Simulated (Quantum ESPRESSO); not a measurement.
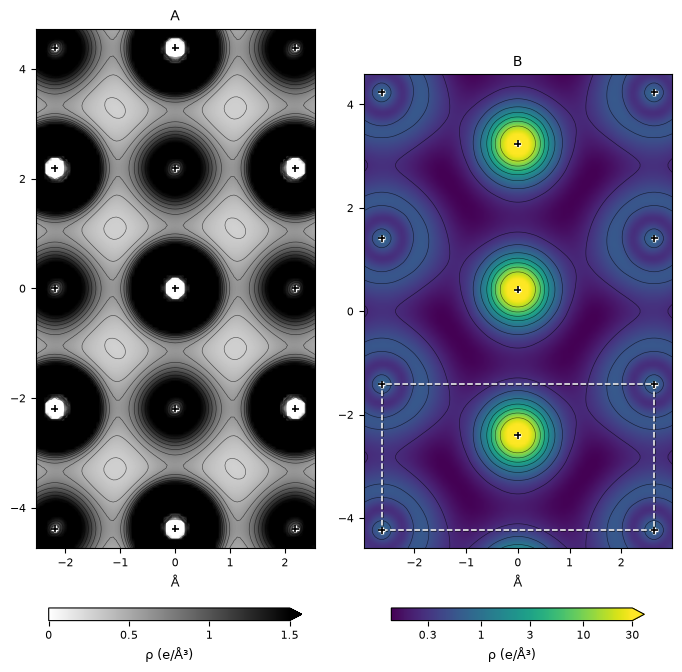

The valence electron density of 2 systems, each on a plane through atoms (crosses mark nuclei in the plane).

Computed with Kohn-Sham DFT of a periodic cell, PBE, SSSP 1.3 efficiency PBE in Quantum ESPRESSO.

System 1: WC, the (100) plane of the conventional cell. Space group Fm-3m; a structure from a database of computed crystals, not necessarily the ambient phase.

```
CELL_PARAMETERS angstrom
4.38537 0.00000 0.00000
0.00000 4.38537 0.00000
0.00000 0.00000 4.38537
ATOMIC_POSITIONS crystal
W 0.00000 0.00000 0.00000
W 0.50000 0.50000 0.00000
W 0.50000 0.00000 0.50000
W 0.00000 0.50000 0.50000
C 0.50000 0.00000 0.00000
C 0.00000 0.50000 0.00000
C 0.00000 0.00000 0.50000
C 0.50000 0.50000 0.50000
```

System 2: GaAs, the (100) plane of the conventional cell. Space group Pmm2; a structure from a database of computed crystals, not necessarily the ambient phase.

```yaml
crystal:
  lattice:
    - [2.67506, 0.00000, 0.00000]
    - [0.00000, 5.26948, 0.00000]
    - [0.00000, 0.00000, 2.82210]
  atoms:
    - { symbol: As, position: [0.00000, 0.00000, 0.00061] }
    - { symbol: Ga, position: [0.00000, 0.50000, 0.64939] }
```

### Match each panel to its system.

Panel A is system 1, WC: the plane holds W and C. W–C (2.19 Å): ρ at the midpoint is about 0.63 e/Å³. Panel B is system 2, GaAs: the plane holds As and Ga. Ga–As (2.82 Å): the density is about 0.25 e/Å³ at the midpoint.

Of two timed runs behind this (PBE single point; inputs of 2 atoms), the shorter took 38 s of wall time and the longer 72 s, on one thread of AMD EPYC 7571 or AMD EPYC 9R14 (Zen 4). The hosts were shared, so the times are rough. Quantum ESPRESSO was version 7.5.
